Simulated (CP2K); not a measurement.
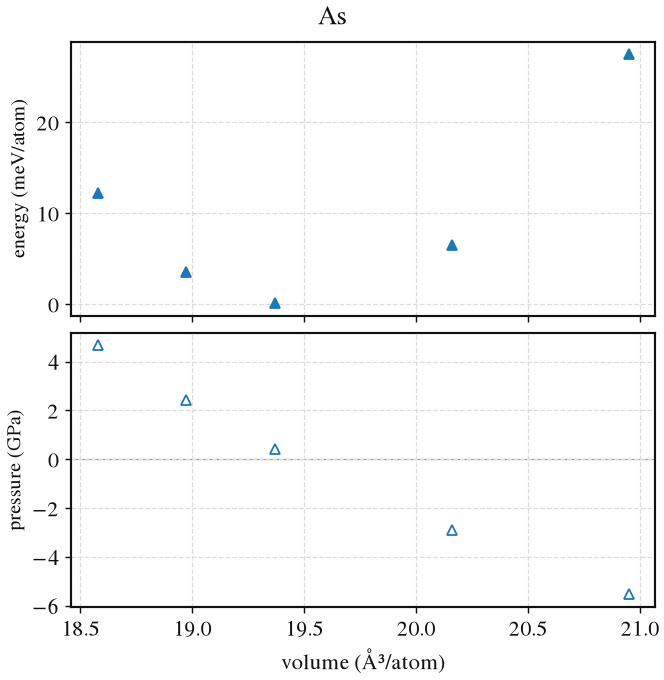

The plot gives the computed energy and pressure against volume for As, space group Pm-3m (No. 221).

Starting cell:
```cif
data_structure
_symmetry_space_group_name_H-M 'P 1'
_symmetry_Int_Tables_number 1
_cell_length_a 2.7037
_cell_length_b 2.7037
_cell_length_c 2.7037
_cell_angle_alpha 90.000
_cell_angle_beta 90.000
_cell_angle_gamma 90.000
_cell_volume 19.76
loop_
_atom_site_label
_atom_site_type_symbol
_atom_site_fract_x
_atom_site_fract_y
_atom_site_fract_z
_atom_site_occupancy
As1 As 0.50000 0.50000 0.50000 1
```

Computed with CP2K 2026.2: DFT in Gaussian orbitals with a plane-wave density, no spin polarisation; energies at scaled volumes of the given cell, shape and fractions fixed, counted from the fit's minimum, third-order Birch-Murnaghan fit. Level: r2SCAN.

```
         setting                                                                                   value
          k mesh                                                                                10×10×10
     occupations                                                                             Fermi–Dirac
  smearing width                                                                                 0.05 eV
      potentials                                                            GTH SCAN with UZH TZVP basis
  density cutoff                                                                                 9184 eV
program settings  ngrids 5, basis sets As TZVP-MOLOPT-SCAN-GTH-q5, cutoff ry 675 Ry, rel cutoff ry 60 Ry
```

The points at volume 19.76 Å³/atom and 20.55 Å³/atom are left out of the plot. What values does the calculation give there?

```
volume (Å³/atom)  energy (meV/atom)  pressure (GPa)
           19.76               1.29           -1.33
           20.55              15.38           -4.27
```

The r2SCAN equation of state behind this took 54 s (wall time) on one thread of AMD EPYC 9R45 (Zen 5). The host was shared with other jobs, which can slow a run.
